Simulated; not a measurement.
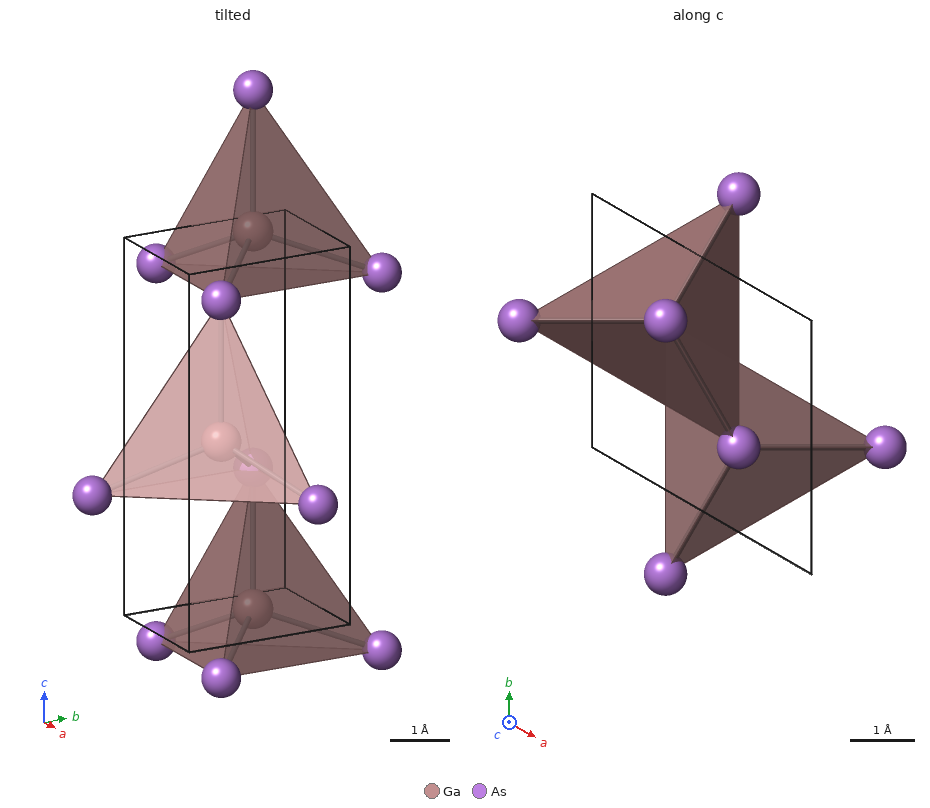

View slightly off an axis and along the c axis, drawn as a polyhedral model. Atoms at the boundary of the conventional unit cell (the box) are drawn once for each face, edge or corner they touch. A few atoms beyond the faces are included.

GaAs, wurtzite, space group P6_3mc (No. 186), a = 3.995 Å, b = 3.995 Å, c = 6.583 Å, α = 90.00°, β = 90.00°, γ = 120.00°. The cell started as a structure listed in the Materials Project. Earlier steps of the study may have refined or changed the cell and positions. It was run through an electronic-structure code as a DFT input.

This one geometry was computed with an electronic-structure code (DFT, plane waves, PAW) at six levels of theory: HSE06, LDA, PBE, r2SCAN, PBE0 and PBE with spin-orbit coupling. It was relaxed beforehand with r2SCAN.

> Which level gives the highest pressure at this volume, and what does that say about its equilibrium volume?

Highest: PBE (2.7 GPa) and PBE with spin-orbit coupling (2.7 GPa), which points to the largest equilibrium volume. Lowest, with the smallest volume: LDA (-2.4 GPa). Levels within 0.5 GPa of each other can't be told apart.

> How does the band gap change with the level of theory?

LDA: a gap of 0.24 eV, direct; PBE with spin-orbit coupling: a gap of 0.36 eV, direct; PBE: a gap of 0.47 eV, direct; r2SCAN: a gap of 0.97 eV, direct; HSE06: a gap of 1.36 eV, direct; PBE0: a gap of 1.94 eV, direct.

> Collect the results in a table.

| level | cutoff (eV) | k-mesh of the run's cell | gap (eV) | pressure (GPa) |
| --- | --- | --- | --- | --- |
| HSE06 | 420 | 6×6×4 | 1.36 | 0.6 |
| LDA | 420 | 12×12×4 | 0.24 | -2.4 |
| PBE | 420 | 12×12×4 | 0.47 | 2.7 |
| r2SCAN | 500 | 12×12×4 | 0.97 | 0.0 |
| PBE0 | 420 | 6×6×4 | 1.94 | 0.4 |
| PBE with spin-orbit coupling | 420 | 12×12×4 | 0.36 | 2.7 |

Gaps are taken on the k-mesh, the band path or extra points of each run.

Timing: 6 timed runs behind this (inputs of 4 atoms) took 15 s to 5.8 min of wall time each (median 70 s), on 2 threads of Arm Neoverse N1. For example: LDA single point, 15 s; PBE band structure, 23 s; r2SCAN single point, 46 s; HSE06 single point, 5.5 min; PBE0 single point, 5.8 min. Launch command: `dft run input.yaml --threads 2 --pin off --max-ram 2211MiB --backend cpu --events-out ev --progress --plain --runs-dir out`. This isn't a like-for-like benchmark. The hosts were shared with other jobs. The program was a development build.
